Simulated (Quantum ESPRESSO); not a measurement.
# A series of single points on Ta

System: Ta (Im-3m, 1 atom in the cell).
Method: Kohn-Sham DFT of a periodic cell, LDA, PseudoDojo 0.4.1 SR LDA standard, no spin polarisation (Quantum ESPRESSO 7.5).

The 7 runs differ only in the geometry, by an even scaling of the cell at fixed fractional positions. The structure derives from an entry of the Crystallography Open Database.

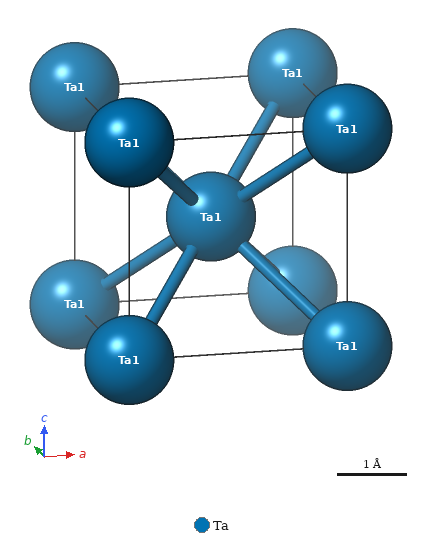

Figure 1. The structure of run 4 (ball-and-stick view of the cell 2 times as large as that of the calculation, set on its symmetry axes, seen slightly off an axis; atoms are numbered from 1 in the order of the input).

**Input of run 4**
```
&CONTROL
  calculation = 'scf'
  prefix = 'pwscf'
  outdir = './tmp'
  pseudo_dir = './pseudo'
  tprnfor = .true.
  tstress = .true.
  disk_io = 'low'
/
&SYSTEM
  ibrav = 0
  nat = 1
  ntyp = 1
  ecutwfc = 58
  nbnd = 12
  occupations = 'smearing'
  smearing = 'fd'
  degauss = 0.00367493
/
&ELECTRONS
  conv_thr = 2d-10
  electron_maxstep = 120
  mixing_beta = 0.5
/
ATOMIC_SPECIES
Ta   180.9479 Ta.upf
CELL_PARAMETERS bohr
  -3.1204669551    3.1204669551    3.1204669551
   3.1204669551   -3.1204669551    3.1204669551
   3.1204669551    3.1204669551   -3.1204669551
ATOMIC_POSITIONS bohr
Ta     0.0000000000    0.0000000000    0.0000000000
K_POINTS automatic
11 11 11 0 0 0
```

**File bands.in of run 4**
```
&CONTROL
  calculation = 'bands'
  prefix = 'pwscf'
  outdir = './tmp'
  pseudo_dir = './pseudo'
  disk_io = 'low'
  verbosity = 'high'
/
&SYSTEM
  ibrav = 0
  nat = 1
  ntyp = 1
  ecutwfc = 58
  nbnd = 12
  occupations = 'smearing'
  smearing = 'fd'
  degauss = 0.00367493
/
&ELECTRONS
  conv_thr = 1d-08
  electron_maxstep = 120
  mixing_beta = 0.5
  diago_full_acc = .true.
/
ATOMIC_SPECIES
Ta   180.9479 Ta.upf
CELL_PARAMETERS bohr
  -3.1204669551    3.1204669551    3.1204669551
   3.1204669551   -3.1204669551    3.1204669551
   3.1204669551    3.1204669551   -3.1204669551
ATOMIC_POSITIONS bohr
Ta     0.0000000000    0.0000000000    0.0000000000
K_POINTS crystal
60
 0.0000000000  0.0000000000  0.0000000000 1
 0.0416666667 -0.0416666667  0.0416666667 1
 0.0833333333 -0.0833333333  0.0833333333 1
 0.1250000000 -0.1250000000  0.1250000000 1
 0.1666666667 -0.1666666667  0.1666666667 1
 0.2083333333 -0.2083333333  0.2083333333 1
 0.2500000000 -0.2500000000  0.2500000000 1
 0.2916666667 -0.2916666667  0.2916666667 1
 0.3333333333 -0.3333333333  0.3333333333 1
 0.3750000000 -0.3750000000  0.3750000000 1
 0.4166666667 -0.4166666667  0.4166666667 1
 0.4583333333 -0.4583333333  0.4583333333 1
 0.5000000000 -0.5000000000  0.5000000000 1
 0.4375000000 -0.4375000000  0.5000000000 1
 0.3750000000 -0.3750000000  0.5000000000 1
 0.3125000000 -0.3125000000  0.5000000000 1
 0.2500000000 -0.2500000000  0.5000000000 1
 0.1875000000 -0.1875000000  0.5000000000 1
 0.1250000000 -0.1250000000  0.5000000000 1
 0.0625000000 -0.0625000000  0.5000000000 1
 0.0000000000  0.0000000000  0.5000000000 1
 0.0000000000  0.0000000000  0.4444444444 1
 0.0000000000  0.0000000000  0.3888888889 1
 0.0000000000  0.0000000000  0.3333333333 1
 0.0000000000  0.0000000000  0.2777777778 1
 0.0000000000  0.0000000000  0.2222222222 1
 0.0000000000  0.0000000000  0.1666666667 1
 0.0000000000  0.0000000000  0.1111111111 1
 0.0000000000  0.0000000000  0.0555555556 1
 0.0000000000  0.0000000000  0.0000000000 1
 0.0227272727  0.0227272727  0.0227272727 1
 0.0454545455  0.0454545455  0.0454545455 1
 0.0681818182  0.0681818182  0.0681818182 1
 0.0909090909  0.0909090909  0.0909090909 1
 0.1136363636  0.1136363636  0.1136363636 1
 0.1363636364  0.1363636364  0.1363636364 1
 0.1590909091  0.1590909091  0.1590909091 1
 0.1818181818  0.1818181818  0.1818181818 1
 0.2045454545  0.2045454545  0.2045454545 1
 0.2272727273  0.2272727273  0.2272727273 1
 0.2500000000  0.2500000000  0.2500000000 1
 0.2708333333  0.1875000000  0.2708333333 1
 0.2916666667  0.1250000000  0.2916666667 1
 0.3125000000  0.0625000000  0.3125000000 1
 0.3333333333  0.0000000000  0.3333333333 1
 0.3541666667 -0.0625000000  0.3541666667 1
 0.3750000000 -0.1250000000  0.3750000000 1
 0.3958333333 -0.1875000000  0.3958333333 1
 0.4166666667 -0.2500000000  0.4166666667 1
 0.4375000000 -0.3125000000  0.4375000000 1
 0.4583333333 -0.3750000000  0.4583333333 1
 0.4791666667 -0.4375000000  0.4791666667 1
 0.5000000000 -0.5000000000  0.5000000000 1
 0.2500000000  0.2500000000  0.2500000000 1
 0.2083333333  0.2083333333  0.2916666667 1
 0.1666666667  0.1666666667  0.3333333333 1
 0.1250000000  0.1250000000  0.3750000000 1
 0.0833333333  0.0833333333  0.4166666667 1
 0.0416666667  0.0416666667  0.4583333333 1
 0.0000000000  0.0000000000  0.5000000000 1
```

Command:
```bash
OMP_NUM_THREADS=1 pw.x -in pw.in > pw.out
OMP_NUM_THREADS=1 pw.x -in bands.in > bands.out
```

Run 6 has the same physical settings and fractional positions; its lattice vectors (Å) are:
```
  -1.673010    1.673010    1.673010
   1.673010   -1.673010    1.673010
   1.673010    1.673010   -1.673010
```

**Results, with one run withheld**

| run | volume per atom (Å³) | free energy per atom, from the lowest run given (meV) | pressure (GPa) |
| --- | --- | --- | --- |
| 1 | 16.930 | 0.00 | 2.23 |
| 2 | 17.290 | 0.41 | −2.54 |
| 3 | 17.650 | 11.00 | −6.82 |
| 4 | 18.010 | 30.70 | −10.65 |
| 5 | 18.371 | 58.52 | −14.06 |
| 6 | 18.731 | ? | ? |
| 7 | 19.091 | 135.16 | −19.84 |

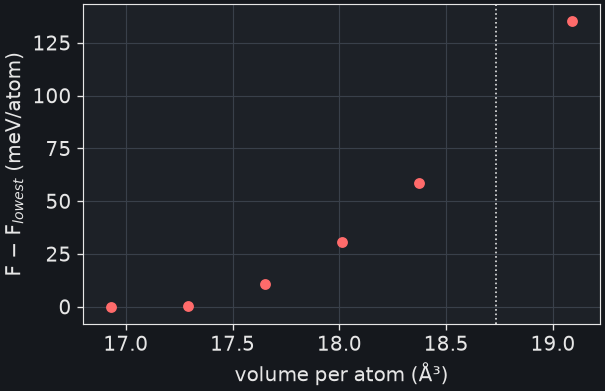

Figure 2. Free energy per atom of the runs given; the dotted line marks run 6.

What should run 6 give?

A cubic polynomial in V^(−2/3) (the Birch–Murnaghan form), fitted to the 6 runs given, misses them by at most 0.03 meV per atom. With x = V^(−2/3) − 0.14632 Å⁻², it reads F = 21.819 − 10468 x + 1.187e+06 x² + 1.3576e+06 x³ (meV per atom). At run 6 it gives 93.61 meV per atom, and the run itself gives 93.60. The slope of the fit gives a pressure −dF/dV of −17.10 GPa there, and the run prints −17.11 GPa. The fit has its minimum at 17.094 Å³ per atom, where V d²F/dV² gives 228 GPa: the bulk modulus at this level, since symmetry fixes the shape and the positions.

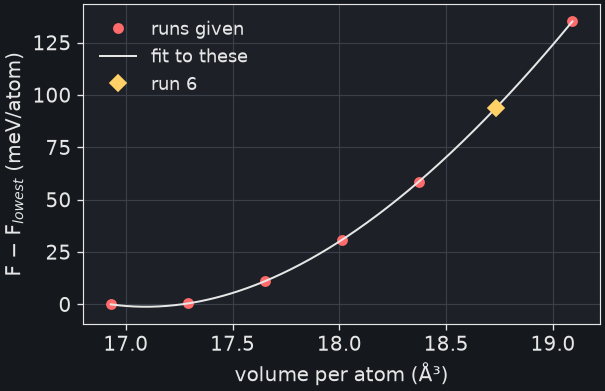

Figure 3. The fit and the withheld run.

**Some lines of the output (run 6)**
```
[...]
     unit-cell volume          =     126.4015 (a.u.)^3
     number of k points=    56  Fermi-Dirac smearing, width (Ry)=  0.0037
     total energy              =    -130.31947941 Ry
     total energy              =    -130.32166806 Ry
     total energy              =    -130.32181473 Ry
     total energy              =    -130.32181886 Ry
     total energy              =    -130.32181918 Ry
     the Fermi energy is    17.2842 ev
!    total energy              =    -130.32181918 Ry
     The total energy is F=E-TS. E is the sum of the following terms:
     Computing stress (Cartesian axis) and pressure
          total   stress  (Ry/bohr**3)                   (kbar)     P=     -171.08
```

Notes: Spin–orbit coupling is left out, which matters for Ta.

Wall times: LDA single point (6 runs), 5.6 to 8.7 s each; LDA band structure, 13 s. They ran on one thread of Arm Neoverse V1. Each time covers all that its run computed. The hosts were shared with other jobs.
